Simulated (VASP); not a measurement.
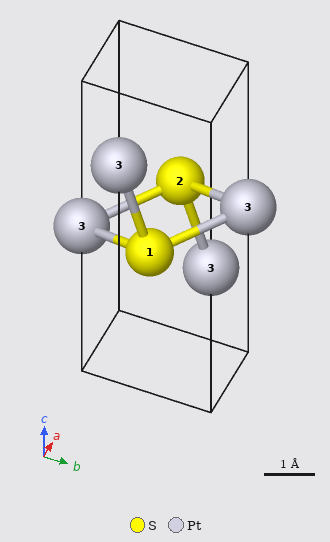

**Figure 1.** The input geometry (ball-and-stick view of the cell of the calculation, seen at an oblique angle; atoms are numbered from 1 in the order of the input).

**Single-point calculation, with input and output: PtS2**

PtS2 (slab, 3 atoms in the cell), computed with Kohn-Sham DFT of a periodic cell, PBE, VASP PAW PBE potentials, recommended, no spin polarisation (VASP 6.6.1).

The structure derives from an entry of the Crystallography Open Database. It belongs to a series of runs on one base structure; here: grid = ENCUT=460 k=6x6x1 vacuum=4 LDIPOL=True ISMEAR=0 SIGMA=0.05 EDIFF=1e-07.

OSZICAR:
```
N       E                     dE             d eps       ncg     rms          rms(c)
DAV:   1     0.106312402436E+03    0.10631E+03   -0.92274E+03   308   0.795E+02
DAV:   2    -0.108833567241E+02   -0.11720E+03   -0.11189E+03   356   0.182E+02
DAV:   3    -0.166672878977E+02   -0.57839E+01   -0.57367E+01   386   0.403E+01
DAV:   4    -0.167460169097E+02   -0.78729E-01   -0.78711E-01   366   0.517E+00
DAV:   5    -0.167476715821E+02   -0.16547E-02   -0.16546E-02   410   0.750E-01    0.198E+01
DAV:   6    -0.155414578115E+02    0.12062E+01   -0.48005E+00   320   0.194E+01    0.121E+01
DAV:   7    -0.153530290973E+02    0.18843E+00   -0.97544E-01   314   0.867E+00    0.604E+00
DAV:   8    -0.153237184223E+02    0.29311E-01   -0.49597E-02   374   0.171E+00    0.931E-01
DAV:   9    -0.153223744964E+02    0.13439E-02   -0.72897E-03   356   0.657E-01    0.158E-01
DAV:  10    -0.153225778244E+02   -0.20333E-03   -0.66442E-04   402   0.153E-01    0.108E-01
DAV:  11    -0.153226609266E+02   -0.83102E-04   -0.63924E-05   344   0.609E-02    0.386E-02
DAV:  12    -0.153226719184E+02   -0.10992E-04   -0.29722E-05   374   0.417E-02    0.155E-02
DAV:  13    -0.153226726945E+02   -0.77610E-06   -0.19890E-06   372   0.909E-03    0.566E-03
DAV:  14    -0.153226730431E+02   -0.34860E-06   -0.64314E-07   368   0.386E-03    0.193E-03
DAV:  15    -0.153226730881E+02   -0.45070E-07   -0.80141E-08   302   0.201E-03
   1 F= -.15322673E+02 E0= -.15322673E+02  d E =-.173311E-15
```

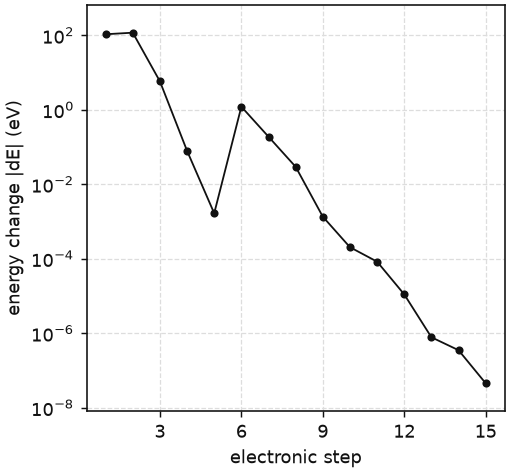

**Figure 2.** Convergence of the self-consistent field: energy change |dE| against the electronic step. It takes 15 electronic steps. The density is held fixed in the first few steps, and dE rises again when its update begins.

Parts of OUTCAR:
```
EDIFF = 1E-7
   ENCUT = 460
   GGA = PE
   ISIF = 2
   ISMEAR = 0
   LASPH = T
   LREAL = F
   NELM = 120
   PREC = Accurate

 Found      7 irreducible k-points:

 Following reciprocal coordinates:
            Coordinates               Weight
  0.000000  0.000000  0.000000      1.000000
  0.166667 -0.000000  0.000000      6.000000
  0.333333 -0.000000  0.000000      6.000000
  0.500000 -0.000000  0.000000      3.000000
  0.166667  0.166667  0.000000      6.000000
  0.333333  0.166667  0.000000     12.000000
   k-points           NKPTS =      7   k-points in BZ     NKDIM =      7   number of bands    NBANDS=     22
   number of dos      NEDOS =    301   number of ions     NIONS =      3
   total plane-waves  NPLWV =  37632
   dimension x,y,z NGX =    28 NGY =   28 NGZ =   48
   dimension x,y,z NGXF=    56 NGYF=   56 NGZF=   96
   ions per type =               2   1
   NGX,Y,Z   is equivalent  to a cutoff of  13.14, 13.14, 12.69 a.u.
   NGXF,Y,Z  is equivalent  to a cutoff of  26.28, 26.28, 25.38 a.u.
 SYSTEM =  unknown system
   PREC   = accura    normal or accurate (medium, high low for compatibility)
   ISTART =      0    job   : 0-new  1-cont  2-samecut
   ICHARG =      2    charge: 1-file 2-atom 10-const
   ISPIN  =      1    spin polarized calculation?
   LNONCOLLINEAR =      F non collinear calculations
   LSORBIT =      F    spin-orbit coupling
   LASPH  =      T    aspherical Exc in radial PAW
   ENCUT  =  460.0 eV  33.81 Ry    5.81 a.u.   6.20  6.20 11.00*2*pi/ulx,y,z
   NELM   =    120;   NELMIN=  2; NELMDL= -5     # of ELM steps
   EDIFF  = 0.1E-06   stopping-criterion for ELM
   LREAL  =      F    real-space projection
   EDIFFG = 0.1E-05   stopping-criterion for IOM
   NSW    =      0    number of steps for IOM
   IBRION =     -1    ionic relax: 0-MD 1-quasi-New 2-CG
   NFREE  =      0    steps in history (QN), initial steepest desc. (CG)
   ISIF   =      2    stress and relaxation
   ISYM   =      2    0-nonsym 1-usesym 2-fastsym
   POTIM  = 0.5000    time-step for ionic-motion
   TEBEG  =    0.0;   TEEND  =   0.0 temperature during run
   PSTRESS=    0.0 pullay stress
   NELECT =      22.0000    total number of electrons
   NUPDOWN=      -1.0000    fix difference up-down
   EMIN   =  10.00;   EMAX   =-10.00  energy-range for DOS
   EFERMI =   0.00;   METHOD = LEGACY
   ISMEAR =     0;   SIGMA  =   0.05  broadening in eV -4-tet -1-fermi 0-gaus
   EFERMI_NEDOS =   21; number of points for ismear=-14 and -15
   IALGO  =     38    algorithm
   IMIX   =      4    mixing-type and parameters
     AMIX     =   0.40;   BMIX     =  1.00
     AMIX_MAG =   1.60;   BMIX_MAG =  1.00
  volume/ion in A,a.u.               =      22.79       153.77
  Fermi-wavevector in a.u.,A,eV,Ry     =   1.121880  2.120046 17.124494  1.258615
  Thomas-Fermi vector in A             =   2.258536
   LORBIT       =      0    0 simple, 1 ext, 2 COOP (PROOUT), +10 PAW based schemes
   GGA     = PE    functional components
   LHFCALC =     F    Hartree Fock is set to
   AEXX    =    0.0000 exact exchange contribution
   IVDW    =     0    specifies the selected vdW correction
   LEPSILON=     F    determine dielectric tensor
   LRPA    =     F    only Hartree local field effects (RPA)
 non-spin polarized calculation
 Gauss-broadening in eV      SIGMA  =   0.05
  energy-cutoff  :      460.00
  volume of cell :       68.36
 maximum number of plane-waves:      1540
 NGX is ok and might be reduce to    28
   NGX = 13   NGY = 13   NGZ = 21

 dipolmoment           0.000000      0.000000     -0.000000 electrons x Angstroem

 number of electron      21.9999998 magnetization

 dipolmoment           0.000000      0.000000      0.000000 electrons x Angstroem

 Free energy of the ion-electron system (eV)
  ---------------------------------------------------
  ext. energy  EPLUGINS =         0.00000000
  ---------------------------------------------------
  free energy    TOTEN  =       -15.32267309 eV

  energy without entropy =      -15.32267309  energy(sigma->0) =      -15.32267309

 E-fermi :   4.0334     XC(G=0):  -9.0644     alpha+bet : -9.6531

 val. band max:        3.7553048324   @ k =   0.1667   0.1667   0.0000
 cond. band min:       5.7256769846   @ k =   0.3333   0.3333   0.0000
 fundamental gap:      1.9703721522
 Fermi energy:         4.0333857009

 k-point     1 :       0.0000    0.0000    0.0000
  band No.  band energies     occupation
      1     -11.0741      2.00000
      2      -8.2591      2.00000
      3      -2.7038      2.00000
      4      -2.7038      2.00000
      5      -2.0319      2.00000
      6       0.3324      2.00000
      7       0.3324      2.00000
      8       2.7435      2.00000
      9       3.1269      2.00000
     10       3.1269      2.00000
     11       3.2109      2.00000
     12       7.0315      0.00000
     13       7.0315      0.00000
     14       9.2560      0.00000
     15       9.5423      0.00000
     16      12.1862      0.00000
     17      12.1862      0.00000
     18      13.2470      0.00000
     19      16.0927      0.00000
     20      16.5765      0.00000
     21      16.5765      0.00000
     22      18.2537      0.00000

 k-point     2 :       0.1667   -0.0000    0.0000
  band No.  band energies     occupation
      1     -10.7103      2.00000
      2      -8.4163      2.00000
      3      -2.5349      2.00000
      4      -2.4648      2.00000
      5      -1.7287      2.00000
      6      -0.2298      2.00000
      7       0.0930      2.00000
      8       1.7293      2.00000
      9       3.1631      2.00000
     10       3.3466      2.00000
     11       3.6366      2.00000
     12       5.7424      0.00000
     13       6.6479      0.00000
     14      10.1856      0.00000
     15      10.4197      0.00000
     16      11.6969      0.00000
     17      13.3162      0.00000
     18      13.7372      0.00000
     19      14.5647      0.00000
     20      15.6399      0.00000
     21      15.9156      0.00000
     22      17.2268      0.00000

 k-point     3 :       0.3333   -0.0000    0.0000
  band No.  band energies     occupation
      1      -9.8193      2.00000
      2      -8.7123      2.00000
      3      -2.5513      2.00000
      4      -2.0265      2.00000
      5      -1.4076      2.00000
      6      -0.7137      2.00000
      7       0.0855      2.00000
      8       1.2367      2.00000
      9       2.3324      2.00000
     10       2.3991      2.00000
     11       3.1225      2.00000
     12       5.8437      0.00000
     13       6.6589      0.00000
     14       9.4051      0.00000
     15      11.3685      0.00000
     16      12.1563      0.00000
     17      13.7691      0.00000
     18      13.8073      0.00000
     19      14.0335      0.00000
     20      15.7207      0.00000
     21      16.4747      0.00000
     22      16.8049      0.00000

 k-point     4 :       0.5000   -0.0000    0.0000
  band No.  band energies     occupation
      1      -9.2348      2.00000
      2      -8.8454      2.00000
      3      -3.3030      2.00000
      4      -1.8920      2.00000
      5      -0.7414      2.00000
      6      -0.4377      2.00000
      7       0.9922      2.00000
      8       1.0831      2.00000
      9       1.0930      2.00000
     10       1.8573      2.00000
     11       2.0089      2.00000
     12       6.4468      0.00000
     13       6.8673      0.00000
     14       9.4224      0.00000
     15      10.4795      0.00000
     16      12.6202      0.00000
     17      13.2836      0.00000
     18      13.3269      0.00000
     19      14.8272      0.00000
     20      15.5170      0.00000
     21      17.6196      0.00000
     22      18.0343      0.00000

 k-point     5 :       0.1667    0.1667    0.0000
  band No.  band energies     occupation
      1     -10.0714      2.00000
      2      -8.6403      2.00000
      3      -2.2341      2.00000
      4      -2.1883      2.00000
      5      -1.4365      2.00000
      6      -0.6246      2.00000
      7      -0.4506      2.00000
      8       1.2306      2.00000
      9       2.6306      2.00000
     10       2.8365      2.00000
     11       3.7553      2.00000
     12       5.7365      0.00000
     13       5.9123      0.00000
     14      10.5852      0.00000
     15      11.5063      0.00000
     16      11.7678      0.00000
     17      13.4474      0.00000
     18      13.8411      0.00000
     19      13.8818      0.00000
     20      14.9379      0.00000
     21      16.3206      0.00000
     22      16.4469      0.00000

 k-point     6 :       0.3333    0.1667    0.0000
  band No.  band energies     occupation
      1      -9.2465      2.00000
      2      -8.8490      2.00000
      3      -2.7961      2.00000
      4      -2.0071      2.00000
      5      -1.1819      2.00000
      6      -0.3870      2.00000
      7      -0.1790      2.00000
      8       1.0448      2.00000
      9       1.4622      2.00000
     10       2.1177      2.00000
     11       3.0861      2.00000
     12       5.8179      0.00000
     13       6.3084      0.00000
     14      10.0814      0.00000
     15      12.0249      0.00000
     16      12.2275      0.00000
     17      13.0458      0.00000
     18      13.8220      0.00000
     19      14.4038      0.00000
     20      15.0517      0.00000
     21      16.7376      0.00000
     22      17.4700      0.00000

 [... further k-points ...]

------------------------ aborting loop because EDIFF is reached ----------------------------------------

  FORCE on cell =-STRESS in cart. coord.  units (eV):
  Direction    XX          YY          ZZ          XY          YZ          ZX
  --------------------------------------------------------------------------------------
  -------------------------------------------------------------------------------------
  Total        3.5288551      3.5288551      3.0477359      0.0000000     -0.0000000      0.0000000
  in kB       82.7058989     82.7058988     71.4298909      0.0000000     -0.0000000      0.0000000
  external PRESSURE =      78.9472295 kB  Pullay stress =       0.0000000 kB

 VOLUME and BASIS-vectors are now :
 -----------------------------------------------------------------------------
  energy-cutoff  :      460.00
  volume of cell :       68.36
      direct lattice vectors                 reciprocal lattice vectors
     3.543200000  0.000000000  0.000000000     0.282230752  0.162946001  0.000000000
    -1.771600000  3.068501210  0.000000000     0.000000000  0.325892001  0.000000000
     0.000000000  0.000000000  6.287615200     0.000000000  0.000000000  0.159042812

 POSITION                                       TOTAL-FORCE (eV/Angst)
 -----------------------------------------------------------------------------------
      1.77160      1.02283      2.00000         0.000000      0.000000     -1.362757
     -0.00000      2.04567      4.28762        -0.000000     -0.000000      1.362757
      0.00000      0.00000      3.14381        -0.000000      0.000000     -0.000000
 -----------------------------------------------------------------------------------
    total drift:                               -0.000000      0.000000      0.000000

  FREE ENERGIE OF THE ION-ELECTRON SYSTEM (eV)
  ---------------------------------------------------
  free  energy   TOTEN  =       -15.3226730881 eV

  energy  without entropy=      -15.3226730881  energy(sigma->0) =      -15.32267309
```

CONTCAR:
```
PtS2
   1.00000000000000
     3.5432000000000001    0.0000000000000000    0.0000000000000000
    -1.7716000000000001    3.0685012100000000    0.0000000000000000
     0.0000000000000000    0.0000000000000000    6.2876152000000003
  S               Pt
     2     1
Direct
     0.6666666667000030    0.3333333332999970    0.3180856233000000
     0.3333333332999970    0.6666666667000030    0.6819143767000000
     0.0000000000000000    0.0000000000000000    0.5000000000000000

  0.00000000E+00  0.00000000E+00  0.00000000E+00
  0.00000000E+00  0.00000000E+00  0.00000000E+00
  0.00000000E+00  0.00000000E+00  0.00000000E+00
```

The run was set up as follows.

INCAR:
```
ALGO     = Normal         # electronic algorithm
DIPOL    = 0.5 0.5 0.500
EDIFF    = 1E-7           # SCF threshold, eV
ENCUT    = 460            # plane-wave cutoff, eV
GGA      = PE             # functional
IDIPOL   = 3            
ISIF     = 2              # what is computed and relaxed
ISMEAR   = 0              # smearing method
LASPH    = T              # aspherical terms in the spheres
LCHARG   = F              # write CHGCAR
LDIPOL   = T            
LREAL    = F              # projectors in reciprocal space
LVACPOTAV= T            
LVHAR    = T            
LWAVE    = F              # write WAVECAR
NBANDS   = 22             # bands
NELM     = 120            # most SCF steps
PREC     = Accurate       # precision mode
SIGMA    = 0.05           # smearing width, eV
```

KPOINTS:
```
k-points
0
Gamma
  6 6 1
```

POSCAR:
```
PtS2
1.0
    3.5432000000      0.0000000000      0.0000000000
   -1.7716000000      3.0685012100      0.0000000000
    0.0000000000      0.0000000000      6.2876152000
S Pt
2 1
Direct
    0.6666666667      0.3333333333      0.3180856233
    0.3333333333      0.6666666667      0.6819143767
    0.0000000000      0.0000000000      0.5000000000
```

Command:
```bash
cat potpaw_PBE.64/S/POTCAR potpaw_PBE.64/Pt/POTCAR > POTCAR
mpirun -np 1 vasp_std > vasp.out
```

Key numbers:

- outcome: converged
- electrons treated: 22
- free energy: −15.3227 eV
- Fermi energy: 4.033 eV
- gap on the k-point mesh: 1.97 eV
- largest force (length of the vector): 1.363 eV/Å
- hardware: 1 thread of Intel Xeon @ 2.50GHz (Skylake/Cascade Lake), 128 GiB of memory available, shared host
- wall time: 13 s
- peak memory: 0.18 GiB

Remarks:

Settings noted for this run: grid = ENCUT=460 k=6x6x1 vacuum=4 LDIPOL=True ISMEAR=0 SIGMA=0.05 EDIFF=1e-07. The settings depart from the standard set-up of this series, which can bear on the numbers. Spin–orbit coupling is left out, which matters for Pt.
